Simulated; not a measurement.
A periodic structure is given below.

```
CELL_PARAMETERS angstrom
4.16623 0.00000 0.00000
-2.08311 3.60806 0.00000
0.00000 0.00000 20.43201
ATOMIC_POSITIONS crystal
Ga 0.00000 0.00000 0.00506
Ga 0.33333 0.66667 0.16192
Sb 0.33333 0.66667 0.29140
As 0.00000 0.00000 0.12496
Ga 0.66667 0.33333 0.33839
Ga 0.00000 0.00000 0.49525
Sb 0.00000 0.00000 0.62474
As 0.66667 0.33333 0.45829
Ga 0.33333 0.66667 0.67172
Ga 0.66667 0.33333 0.82859
Sb 0.66667 0.33333 0.95807
As 0.33333 0.66667 0.79162
```

Question: What would you see if this were drawn?

Answer: The solid is Ga₂SbAs. The atoms follow space group R3m (No. 160); the Bravais lattice is rhombohedral (trigonal R). Content of the cell: 6 Ga, 3 Sb, 3 As (Z = 3). The coordination shell of Sb holds four Ga in a tetrahedral arrangement at 2.59 to 2.65 Å. Each As atom has four Ga in a tetrahedral arrangement at 2.45 to 2.52 Å around it. Ga takes two kinds of site: 3a with three Sb and one As in a tetrahedral arrangement (2.59 Å to Sb, 2.45 Å to As); 3a with three As and one Sb in a tetrahedral arrangement (2.52 Å to As, 2.65 Å to Sb). The bonds build a three-dimensional framework.

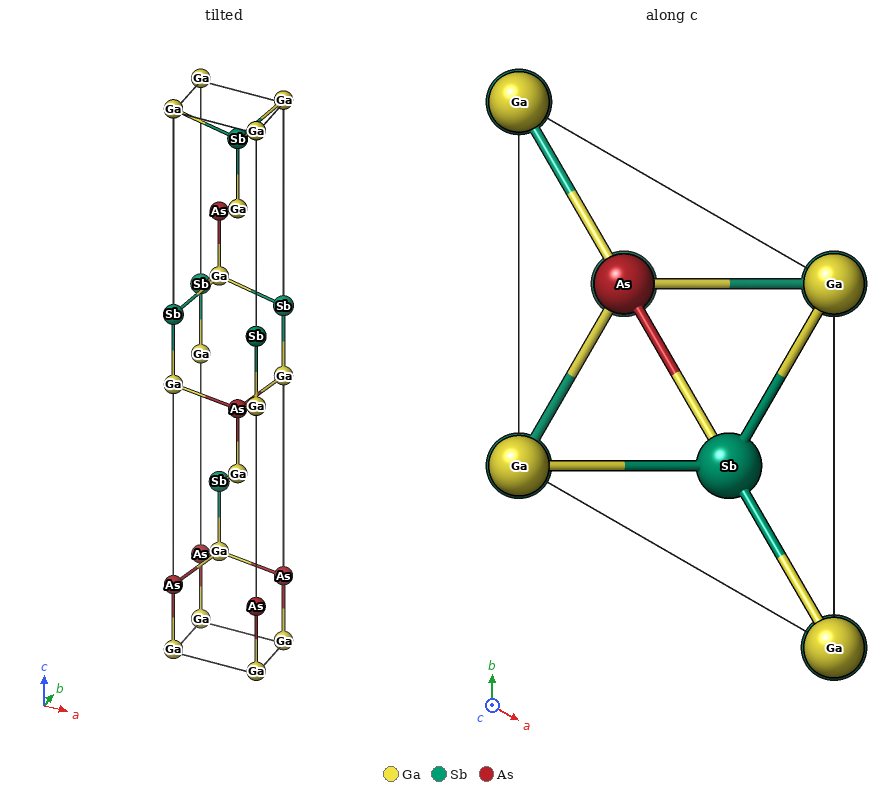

View slightly off an axis and along the c axis, drawn as a ball-and-stick model. The outline marks the conventional unit cell. Colours: gallium yellow, antimony teal, arsenic red.

The initial geometry was a structure listed in the Materials Project, with elements exchanged, so it need not be a known form of the compound. What is shown is the relaxed result from DFT PBEsol, scalar-relativistic, plane waves, PAW.

Run time: a run of the PBEsol cell relaxation behind this (12 atoms in its input) needed 4.2 min of wall time on 2 threads of Arm Neoverse V2, with a peak memory of 1.7 GiB. Launch command: `dft run input.yaml --threads 2 --pin off --max-ram 5120MiB --backend cpu --events-out ev --progress --plain --runs-dir out`. The host was shared with other jobs. The program was a development build.
